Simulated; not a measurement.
# Geometry relaxation of Zr$_{8}$SeO$_{15}$ (part 1 of 4)

Zr$_{8}$SeO$_{15}$ (defect cell, 24 atoms in the cell), computed with DFT PBE, scalar-relativistic, plane waves, PAW, no spin polarisation.

The structure derives from a Materials Project entry. It belongs to a series of runs on one base structure; here: Se_O, charge +0, atoms relaxed at the host's cell. Figures and captions count atoms from 1; the log counts them from 0 in places.

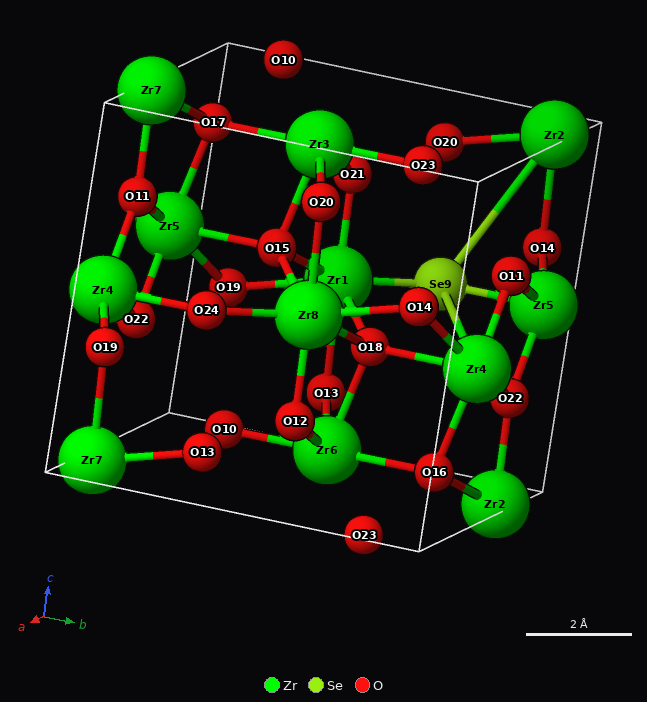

Figure 1. The starting structure (ball-and-stick view of the cell of the calculation, seen slightly off an axis; atoms are numbered from 1 in the order of the input).

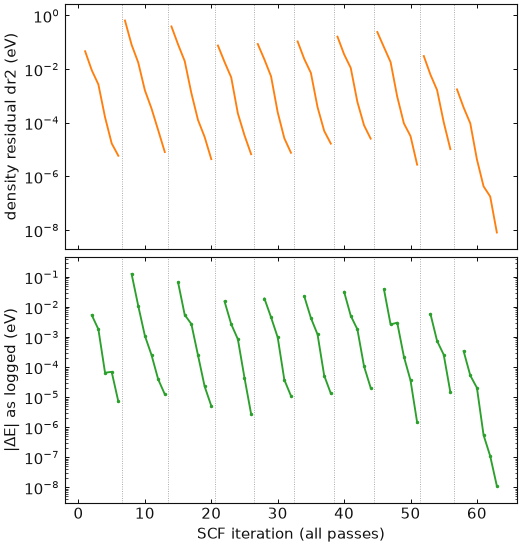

Figure 2. Convergence of the self-consistent field: density residual dr2 and size of the energy change against the SCF iteration. The dotted lines part the SCF passes of the relaxation: geometry steps, rejected trials and re-solves on a re-selected basis. The 10 passes take 5 to 7 iterations each, 63 in all.

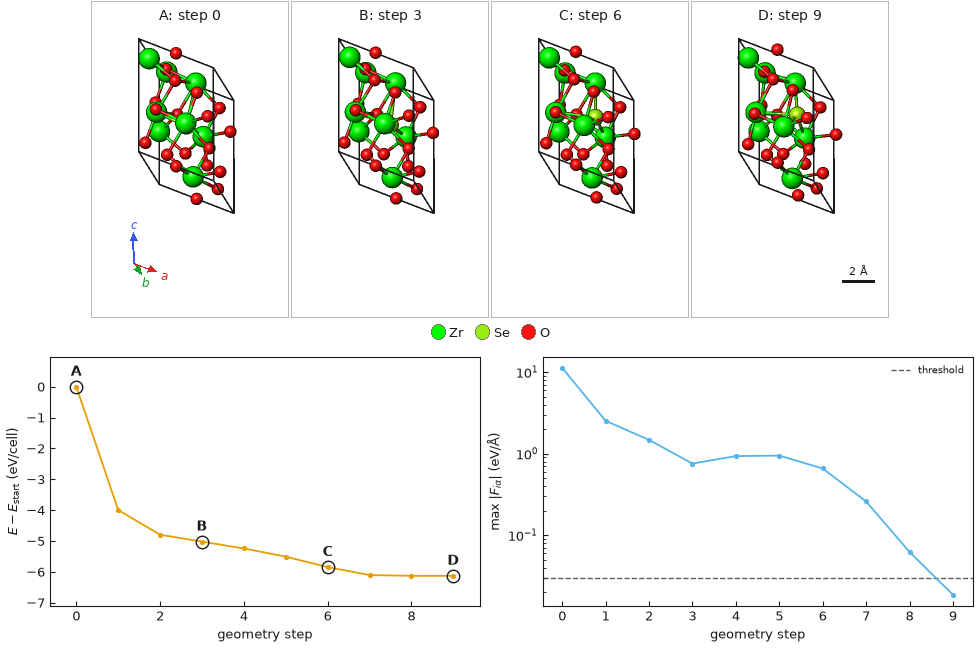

Figure 3. Frames of the relaxation (ball-and-stick view of the cell of the calculation (origin shifted), seen at an oblique angle) above the curves, on which the letters mark them (the first geometry is step 0 here and step 1 in the log).

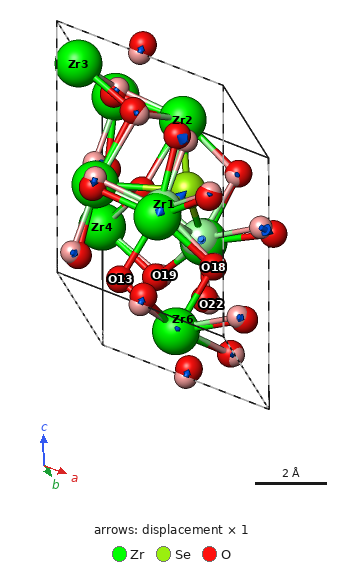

Figure 4. Start (faint) and end (solid) with the displacements as blue arrows, at true length (ball-and-stick view of the cell of the calculation (origin shifted), seen at an oblique angle). The largest move is that of Se9, 0.98 Å. By element the largest moves are Se 0.98 Å, O 0.50 Å, Zr 0.33 Å. The cell stays as it was. Among the contacts that change: Zr7–Se9 3.844 → 2.864 Å, Zr3–Se9 3.728 → 4.682 Å, Zr6–Se9 4.023 → 3.235 Å, Zr8–Se9 2.167 → 2.710 Å. New near contacts form: Zr7–Se9 (3.84 → 2.86 Å). Among the angles that change: Zr1–O19–Zr5 106.7° → 96.7°, Zr1–O24–Zr8 104.7° → 113.0°, Zr6–O16–Zr7 132.6° → 125.2°. After 9 geometry steps the energy has fallen by 6.127 eV per cell of the calculation. Largest force component: 11 eV/Å at the start, 0.019 eV/Å at the end. (Atoms are counted from 1 in the order of the input.)

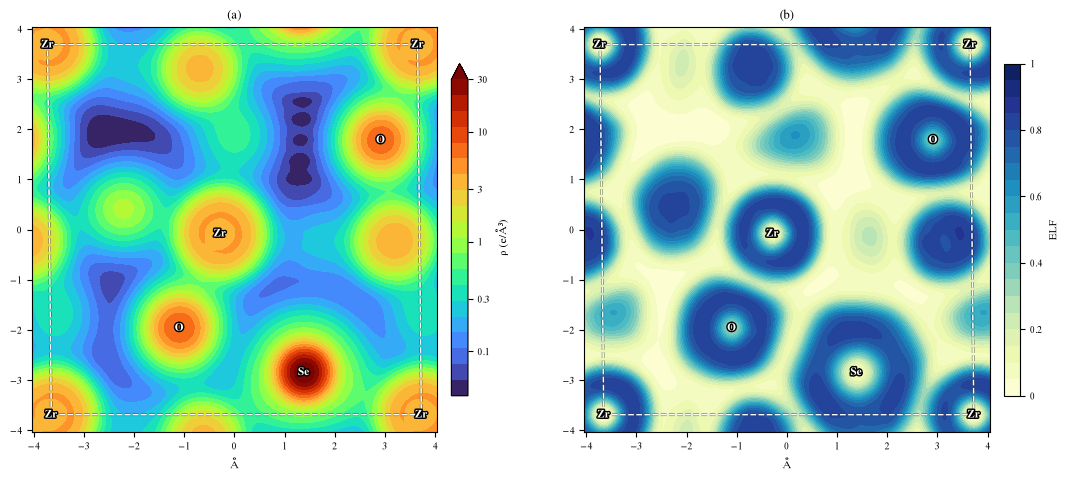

Figure 5. (a) valence pseudo-density; (b) electron localisation function on the (100) plane of the calculation cell. Atoms in the plane: Zr, Se and O. Zr–O (2.05 Å): ρ at the midpoint is about 0.78 e/Å³; the ELF peaks at about 0.85 in the valence shell of O, 0.6 Å from its nucleus, and drops to about 0.25 between the two atoms. Zr–Se (2.48 Å): the density is about 0.58 e/Å³ at the midpoint; the ELF is about 0.50 at the midpoint. Zr–O (2.05 Å): the density is about 0.78 e/Å³ at the midpoint; the ELF peaks at about 0.85 in the valence shell of O, 0.6 Å from its nucleus, and drops to about 0.25 between the two atoms. Away from the nuclei the density in this plane falls to 0.04 e/Å³ at its lowest. The strong features right at Zr lie inside the PAW spheres (semicore, d or f shells) and say nothing about bonding. The fields are those of the smooth PAW valence density.

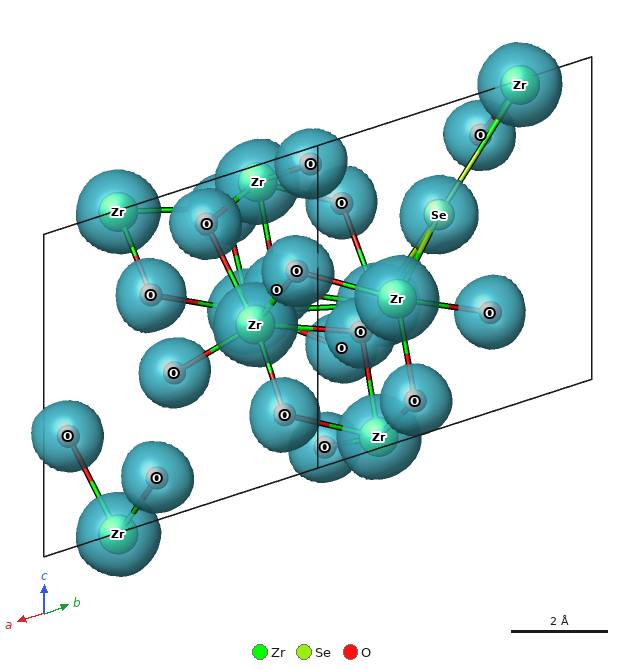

Figure 6. Isosurface of the valence charge density (pseudo) at 1 e/Å³ (cyan), seen along [110]. Sticks mark near contacts. The outline is the calculation cell. At this value the density breaks into separate islands; it holds about 65 % of the electrons treated as valence (semicore included). It is pinched off along the Zr–O (2.03 Å), Zr–Se (2.46 Å), Zr–Zr (3.12 Å) and Zr–O (2.07 Å) contacts. On the grid the lowest density along these lines, outside the cores, is 0.78 e/Å³ (Zr–O, 2.03 Å), 0.57 e/Å³ (Zr–Se, 2.46 Å), 0.19 e/Å³ (Zr–Zr, 3.12 Å) and 0.72 e/Å³ (Zr–O, 2.07 Å).

The input and output of the run follow.

### Input file
```yaml
crystal:
  lattice:
    - [-4.2974406737, 0.0, -5.2917550988]
    - [5.1895663875, 5.242080104, -0.0119864078]
    - [5.1895663875, -5.242080104, -0.0119864078]
  atoms:
    - { symbol: Zr, position: [0.2100338395, 0.4452362292, 0.4890298006] }
    - { symbol: Zr, position: [0.2100338395, 0.9452362292, 0.9890298006] }
    - { symbol: Zr, position: [0.7100338395, 0.4890298006, 0.9452362292] }
    - { symbol: Zr, position: [0.7100338395, 0.9890298006, 0.4452362292] }
    - { symbol: Zr, position: [0.2899661605, 0.0109701994, 0.5547637708] }
    - { symbol: Zr, position: [0.2899661605, 0.5109701994, 0.0547637708] }
    - { symbol: Zr, position: [0.7899661605, 0.0547637708, 0.0109701994] }
    - { symbol: Zr, position: [0.7899661605, 0.5547637708, 0.5109701994] }
    - { symbol: Se, position: [0.149998184, 0.6943158956, 0.5206663367] }
    - { symbol: O, position: [0.149998184, 0.1943158956, 0.0206663367] }
    - { symbol: O, position: [0.649998184, 0.0206663367, 0.6943158956] }
    - { symbol: O, position: [0.649998184, 0.5206663367, 0.1943158956] }
    - { symbol: O, position: [0.9755306759, 0.3906502841, 0.1338962691] }
    - { symbol: O, position: [0.9755306759, 0.8906502841, 0.6338962691] }
    - { symbol: O, position: [0.5244693241, 0.3661037309, 0.6093497159] }
    - { symbol: O, position: [0.5244693241, 0.8661037309, 0.1093497159] }
    - { symbol: O, position: [0.4755306759, 0.1338962691, 0.8906502841] }
    - { symbol: O, position: [0.4755306759, 0.6338962691, 0.3906502841] }
    - { symbol: O, position: [0.0244693241, 0.1093497159, 0.3661037309] }
    - { symbol: O, position: [0.0244693241, 0.6093497159, 0.8661037309] }
    - { symbol: O, position: [0.350001816, 0.4793336633, 0.8056841044] }
    - { symbol: O, position: [0.350001816, 0.9793336633, 0.3056841044] }
    - { symbol: O, position: [0.850001816, 0.8056841044, 0.9793336633] }
    - { symbol: O, position: [0.850001816, 0.3056841044, 0.4793336633] }
  host:
    lattice:
      - [5.1895663875, 0.0, -0.0119864078]
      - [0.0, 5.242080104, 0.0]
      - [-0.8921257138, 0.0, 5.3037415067]
    atoms:
      - { symbol: Zr, position: [0.7242321903, 0.9562064286, 0.7899661605] }
      - { symbol: Zr, position: [0.7242321903, 0.5437935714, 0.2899661605] }
      - { symbol: Zr, position: [0.2757678097, 0.4562064286, 0.7100338395] }
      - { symbol: Zr, position: [0.2757678097, 0.0437935714, 0.2100338395] }
      - { symbol: O, position: [0.0649840482, 0.1736495589, 0.850001816] }
      - { symbol: O, position: [0.0649840482, 0.3263504411, 0.350001816] }
      - { symbol: O, position: [0.5490158773, 0.256754015, 0.0244693241] }
      - { symbol: O, position: [0.4509841227, 0.756754015, 0.4755306759] }
      - { symbol: O, position: [0.5490158773, 0.243245985, 0.5244693241] }
      - { symbol: O, position: [0.4509841227, 0.743245985, 0.9755306759] }
      - { symbol: O, position: [0.9350159518, 0.6736495589, 0.649998184] }
      - { symbol: O, position: [0.9350159518, 0.8263504411, 0.149998184] }
basis:
  ecutwfc: 420
  xc_grid: 2
kpoints:
  mp_grid: { grid: [2, 2, 2], shift: [0.5, 0.5, 0.5] }
hamiltonian:
  xc: pbe
scf:
  occupations: { method: gaussian, width: 0.02 }
output:
  forces: true
  stress: false
  eigenvalues: true
  charged_corrections:
    defect_position: [0.14999818, 0.6943159, 0.52066634]
    epsilon: [[24.6542, 0.0, 1.482], [0.0, 22.8671, 0.0], [1.482, 0.0, 18.4936]]
  write_density: true
  write_potential: true
  elf: true
  volumetric_format: npy
relax:
  adjacent_minimum: "off"
  f_tol: 0.03
  max_steps: 40
```

Launched with:
```bash
dft run input.yaml --threads 8 --pin off --max-ram 16384MiB --backend cpu --events-out ev --progress --plain --runs-dir out
```

### What the program printed
```
Engine: dft, aarch64-unknown-linux-gnu
Pseudopotentials: kind: paw
Pseudopotential: Zr, paw, valence charge 12, recommended cutoff 420 eV (normal), Zr.paw
Pseudopotential: Se, paw, valence charge 16, recommended cutoff 420 eV (normal), Se.paw
Pseudopotential: O, paw, valence charge 6, recommended cutoff 420 eV (normal), O.paw
Functional definition: PBE
  parameter kappa = 0.804
  parameter beta = 0.06672455060314922
  exchange = pbe_x(kappa = kappa, mu = beta*pi^2/3)
  correlation = pbe_c(beta = beta)
Crystal: 24 atoms, lattice volume = 288.455 Å³
Basis set: ecut = 420 eV, 5661 PW (Γ), exchange–correlation on 96×100×100 points (8 copies of the dense FFT grid, shifted against one another)
Bands: 125, of which v1, the nominal top of the filled ones, is band 101 counted from 1 (100 counted from 0)
Symmetry: 1 space group operations
Space group: P1 (ITA 1), of the structure as read, at distance tolerance 6.6e-5 Å
k-points: 4 of 8 (time reversal used)
Non-local potential: Zr, projectors of the file, l = 0: 3, l = 1: 2, l = 2: 2, l = 3: 2
Non-local potential: Se, projectors of the file, l = 0: 2, l = 1: 2, l = 2: 3, l = 3: 1
Non-local potential: O, projectors of the file, l = 0: 2, l = 1: 2, l = 2: 1
PAW form: soft (Blöchl's): semilocal exchange-correlation on the pseudo side does not see the compensation charge
PAW one-centre angular grid: Zr, 590 points (default); XC on 64 Gauss nodes
PAW one-centre angular grid: Se, 590 points (default); XC on 64 Gauss nodes
PAW one-centre angular grid: O, 110 points (default); XC on 64 Gauss nodes
Initial density: superposition of atomic densities (neutral atoms: chi_scale 0, normalization atom), corrected by the library's trained network
Initial wavefunctions: pseudopotential atomic-orbital guess
Functional: x = pbe(κ = 0.804, μ = 0.2195149727645171), c = pbe(β = 0.06672455060314922)
SCF iter   1: F=—  HF=-47483.861668 eV  |F-HF|=—  |Δ(HF+E_count)|=         —  Δρ=5.17e-3  dr2=4.65e-2  ethr=1.77e-3  ⟨swp⟩=5.5  Hψ=1850  notcnv=0  defer=42
preconditioner: auto → Resta (q_TF=auto, 2.571 Å⁻¹)  ε∞=4.1  [insulator: Δε(μ)=3.300 eV  Ē_g=16.458 eV  σ=0.020 eV  W_gap=1.00  n_scr=76 (ndim 8)  ℏωp=29.0 eV  f_vac=0.028  D(μ)=0.00/eV (n_scr^D=0)  ε∞_Penn≈4.1]
SCF iter   2: F=—  HF=-47483.856237 eV  |F-HF|=—  |Δ(HF+E_count)|=   5.43e-3  Δρ=2.67e-3  dr2=9.16e-3  ethr=2.30e-5  ⟨swp⟩=2.2  Hψ=1003  notcnv=0  defer=70
SCF iter   3: F=—  HF=-47483.858056 eV  |F-HF|=—  |Δ(HF+E_count)|=   1.82e-3  Δρ=1.11e-3  dr2=2.68e-3  ethr=4.54e-6  ⟨swp⟩=2.0  Hψ=808  notcnv=0  defer=70
SCF iter   4: F=—  HF=-47483.857991 eV  |F-HF|=—  |Δ(HF+E_count)|=   6.52e-5  Δρ=2.81e-4  dr2=1.62e-4  ethr=1.33e-6  ⟨swp⟩=2.0  Hψ=677  notcnv=0  defer=70
iter 5 did not close the SCF: its close was put off for the readings that it lacked (scf_convergence_deferred on its scf_iter line)
SCF iter   5: F=-47483.858063 eV  HF=-47483.858061 eV  |F-HF|=1.77e-6  |Δ(HF+E_count)|=   6.98e-5  Δρ=8.09e-5  dr2=1.71e-5  ethr=8.00e-8  ⟨swp⟩=2.0  Hψ=626  notcnv=0  defer=70
SCF iter   6: F=-47483.858066 eV  HF=-47483.858068 eV  |F-HF|=2.34e-6  |Δ(HF+E_count)|=   7.22e-6  Δρ=4.70e-5  dr2=5.90e-6  ethr=8.45e-9  ⟨swp⟩=14.0  Hψ=4292  notcnv=0
SCF 1 converged in 6 iterations: F = -47483.858066 eV  dr2 = 5.90e-6
  greatest PAW one-centre occupation: 1.000 electrons in one spin orbital (limit 2), on the Se atom at site 8 (counted from 0), in its partial waves of l = 2
relax step   1: F+E_penalty+E_count = -47483.85806562 eV  Δ(F+E_penalty+E_count) = +0.000e0 eV  max|allowed force component| = 1.128e1 eV/Å  Δτ_max = 0.0000 Å  (6 SCF iters, dr2 threshold 2.25e-5 eV, accepted)
Initial density: handed on by an earlier stage of this run
Initial wavefunctions: those handed on with the density
iter 1 solved again at ethr=3.15e-4 eV; its pass at ethr=3.10e-3 eV (dr2=6.36e-1 eV) is discarded
SCF iter   1: F=—  HF=-47487.991212 eV  |F-HF|=—  |Δ(HF+E_count)|=         —  Δρ=1.64e-2  dr2=6.49e-1  ethr=3.15e-4  ⟨swp⟩=1.0  Hψ=1976  notcnv=0  defer=71
preconditioner: auto → Resta (q_TF=auto, 2.571 Å⁻¹)  ε∞=4.1  [insulator: Δε(μ)=2.492 eV  Ē_g=16.514 eV  σ=0.020 eV  W_gap=1.00  n_scr=76 (ndim 8)  ℏωp=29.0 eV  f_vac=0.026  D(μ)=0.00/eV (n_scr^D=0)  ε∞_Penn≈4.1]
SCF iter   2: F=—  HF=-47487.864393 eV  |F-HF|=—  |Δ(HF+E_count)|=   1.27e-1  Δρ=7.02e-3  dr2=8.13e-2  ethr=3.15e-4  ⟨swp⟩=3.0  Hψ=828  notcnv=0  defer=71
SCF iter   3: F=—  HF=-47487.853434 eV  |F-HF|=—  |Δ(HF+E_count)|=   1.10e-2  Δρ=3.18e-3  dr2=1.76e-2  ethr=4.02e-5  ⟨swp⟩=2.2  Hψ=862  notcnv=0  defer=69
SCF iter   4: F=—  HF=-47487.852321 eV  |F-HF|=—  |Δ(HF+E_count)|=   1.11e-3  Δρ=7.65e-4  dr2=1.63e-3  ethr=8.71e-6  ⟨swp⟩=2.0  Hψ=714  notcnv=0  defer=69
SCF iter   5: F=—  HF=-47487.852575 eV  |F-HF|=—  |Δ(HF+E_count)|=   2.54e-4  Δρ=3.25e-4  dr2=3.40e-4  ethr=8.06e-7  ⟨swp⟩=2.0  Hψ=803  notcnv=0  defer=69
SCF iter   6: F=—  HF=-47487.852615 eV  |F-HF|=—  |Δ(HF+E_count)|=   3.95e-5  Δρ=1.42e-4  dr2=5.32e-5  ethr=4.95e-8  ⟨swp⟩=15.2  Hψ=4560  notcnv=0
SCF iter   7: F=-47487.852628 eV  HF=-47487.852627 eV  |F-HF|=4.05e-7  |Δ(HF+E_count)|=   1.25e-5  Δρ=5.51e-5  dr2=8.12e-6  ethr=2.63e-8  ⟨swp⟩=12.0  Hψ=4606  notcnv=0
SCF 2 converged in 7 iterations: F = -47487.852628 eV  dr2 = 8.12e-6
relax step   2: F+E_penalty+E_count = -47487.85262768 eV  Δ(F+E_penalty+E_count) = -3.995e0 eV  max|allowed force component| = 2.528e0 eV/Å  Δτ_max = 0.1973 Å  (7 SCF iters, dr2 threshold 1.00e-4 eV, accepted)
iter 1 solved again at ethr=1.93e-4 eV; its pass at ethr=3.10e-3 eV (dr2=3.89e-1 eV) is discarded
SCF iter   1: F=—  HF=-47488.727343 eV  |F-HF|=—  |Δ(HF+E_count)|=         —  Δρ=1.46e-2  dr2=3.90e-1  ethr=1.93e-4  ⟨swp⟩=1.0  Hψ=1778  notcnv=0  defer=70
preconditioner: auto → Resta (q_TF=auto, 2.571 Å⁻¹)  ε∞=4.1  [insulator: Δε(μ)=2.452 eV  Ē_g=16.498 eV  σ=0.020 eV  W_gap=1.00  n_scr=76 (ndim 8)  ℏωp=29.0 eV  f_vac=0.022  D(μ)=0.00/eV (n_scr^D=0)  ε∞_Penn≈4.1]
SCF iter   2: F=—  HF=-47488.660759 eV  |F-HF|=—  |Δ(HF+E_count)|=   6.66e-2  Δρ=7.41e-3  dr2=8.31e-2  ethr=1.93e-4  ⟨swp⟩=2.0  Hψ=652  notcnv=0  defer=70
SCF iter   3: F=—  HF=-47488.655258 eV  |F-HF|=—  |Δ(HF+E_count)|=   5.50e-3  Δρ=2.94e-3  dr2=1.99e-2  ethr=4.11e-5  ⟨swp⟩=2.8  Hψ=901  notcnv=0  defer=70
SCF iter   4: F=—  HF=-47488.652523 eV  |F-HF|=—  |Δ(HF+E_count)|=   2.73e-3  Δρ=7.20e-4  dr2=1.28e-3  ethr=9.85e-6  ⟨swp⟩=2.0  Hψ=712  notcnv=0  defer=70
SCF iter   5: F=—  HF=-47488.652771 eV  |F-HF|=—  |Δ(HF+E_count)|=   2.48e-4  Δρ=2.26e-4  dr2=1.27e-4  ethr=6.31e-7  ⟨swp⟩=2.0  Hψ=798  notcnv=0  defer=70
SCF iter   6: F=—  HF=-47488.652794 eV  |F-HF|=—  |Δ(HF+E_count)|=   2.28e-5  Δρ=1.09e-4  dr2=2.95e-5  ethr=4.95e-8  ⟨swp⟩=15.0  Hψ=4570  notcnv=0
SCF iter   7: F=-47488.652800 eV  HF=-47488.652799 eV  |F-HF|=5.02e-7  |Δ(HF+E_count)|=   5.12e-6  Δρ=3.98e-5  dr2=4.41e-6  ethr=1.46e-8  ⟨swp⟩=11.0  Hψ=4425  notcnv=0
SCF 3 converged in 7 iterations: F = -47488.652800 eV  dr2 = 4.41e-6
relax step   3: F+E_penalty+E_count = -47488.65279976 eV  Δ(F+E_penalty+E_count) = -8.002e-1 eV  max|allowed force component| = 1.475e0 eV/Å  Δτ_max = 0.2000 Å  (7 SCF iters, dr2 threshold 1.00e-4 eV, accepted)
SCF iter   1: F=—  HF=-47488.894108 eV  |F-HF|=—  |Δ(HF+E_count)|=         —  Δρ=6.60e-3  dr2=7.58e-2  ethr=3.49e-4  ⟨swp⟩=3.8  Hψ=1145  notcnv=0  defer=73
preconditioner: auto → Resta (q_TF=auto, 2.571 Å⁻¹)  ε∞=4.1  [insulator: Δε(μ)=2.448 eV  Ē_g=16.498 eV  σ=0.020 eV  W_gap=1.00  n_scr=76 (ndim 8)  ℏωp=29.0 eV  f_vac=0.021  D(μ)=0.00/eV (n_scr^D=0)  ε∞_Penn≈4.1]
SCF iter   2: F=—  HF=-47488.878699 eV  |F-HF|=—  |Δ(HF+E_count)|=   1.54e-2  Δρ=3.36e-3  dr2=1.84e-2  ethr=3.75e-5  ⟨swp⟩=2.0  Hψ=611  notcnv=0  defer=73
SCF iter   3: F=—  HF=-47488.875999 eV  |F-HF|=—  |Δ(HF+E_count)|=   2.70e-3  Δρ=1.44e-3  dr2=4.93e-3  ethr=9.10e-6  ⟨swp⟩=2.0  Hψ=814  notcnv=0  defer=73
SCF iter   4: F=—  HF=-47488.875142 eV  |F-HF|=—  |Δ(HF+E_count)|=   8.57e-4  Δρ=2.89e-4  dr2=2.24e-4  ethr=2.44e-6  ⟨swp⟩=2.0  Hψ=683  notcnv=0  defer=73
SCF iter   5: F=—  HF=-47488.875186 eV  |F-HF|=—  |Δ(HF+E_count)|=   4.42e-5  Δρ=1.17e-4  dr2=3.40e-5  ethr=4.95e-8  ⟨swp⟩=14.8  Hψ=4538  notcnv=0
SCF iter   6: F=-47488.875187 eV  HF=-47488.875189 eV  |F-HF|=1.72e-6  |Δ(HF+E_count)|=   2.74e-6  Δρ=5.42e-5  dr2=6.73e-6  ethr=1.68e-8  ⟨swp⟩=11.0  Hψ=4544  notcnv=0
SCF 4 converged in 6 iterations: F = -47488.875187 eV  dr2 = 6.73e-6
relax step   4: F+E_penalty+E_count = -47488.87518690 eV  Δ(F+E_penalty+E_count) = -2.224e-1 eV  max|allowed force component| = 7.555e-1 eV/Å  Δτ_max = 0.1409 Å  (6 SCF iters, dr2 threshold 1.00e-4 eV, accepted)
```

Timing: the PBE relaxation behind this (24 atoms in its input) took 58 s of wall time on 8 threads of Arm Neoverse V1, with a peak memory of 1 GiB. The machine was shared, so the time is rough. The program was a development build.
